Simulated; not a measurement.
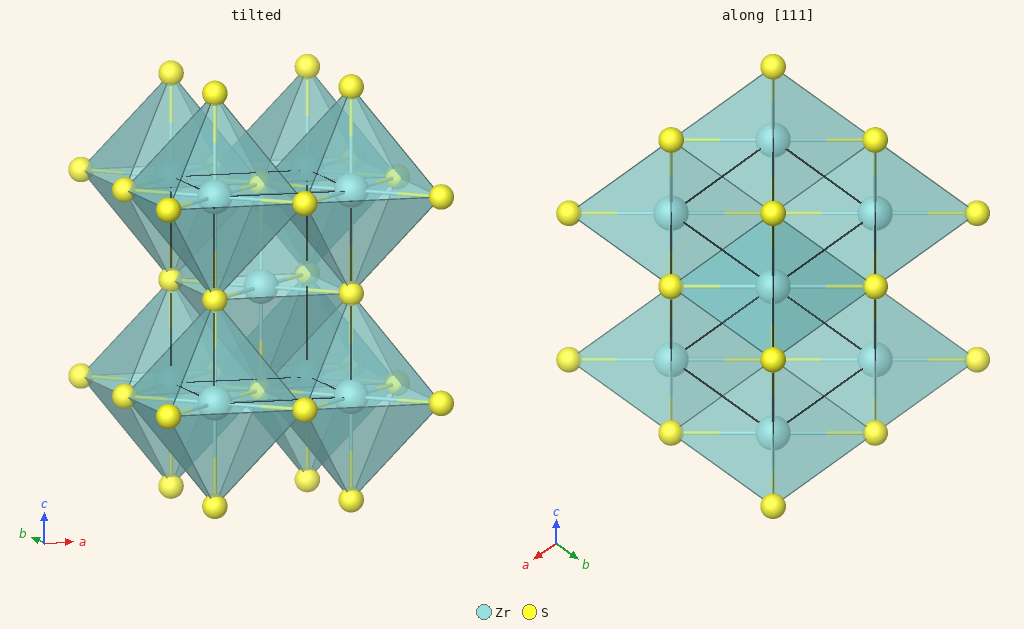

The image is a polyhedral drawing of a crystal, viewed slightly off an axis and along [111]. The parallelepiped is the conventional unit cell. Some atoms of the next cells are drawn as well. Cell: a = 3.584 Å, b = 3.584 Å, c = 5.225 Å, α = 90.00°, β = 90.00°, γ = 90.00°.

What can be read from this drawing?

- Its composition is ZrS.
- The atoms follow space group I4/mmm (No. 139); the Bravais lattice is body-centred tetragonal.
- Cell content 2 Zr, 2 S; Z = 2.
- The polyhedra are ZrS6 octahedra; they share corners and edges.
- Each Zr atom is coordinated by six S in an octahedral arrangement at about 2.5 to 2.6 Å. S bonds to six Zr in an octahedral arrangement at about 2.5 to 2.6 Å. Some metal-metal contacts may not be counted.
- The bonds build a three-dimensional framework.

The structure was taken from a structure as deposited in the Crystallography Open Database. The cell was then strained or its atoms displaced on purpose. It was run through an electronic-structure code as a DFT input.

At this level of theory the run's own cell isn't at rest (compressed, at 10 GPa), so its distances can differ from those at equilibrium, the more so the softer the solid.

Time and hardware: the r2SCAN single point behind this (2 atoms in its input) needed 11 s of wall time on 2 threads of Intel Xeon 6975P-C (Granite Rapids), with a peak memory of 0.78 GiB. Launch command: `dft run input.yaml --threads 2 --pin off --max-ram 5120MiB --backend cpu --events-out ev --progress --plain --runs-dir out`. The host was shared, and the program was a development build.
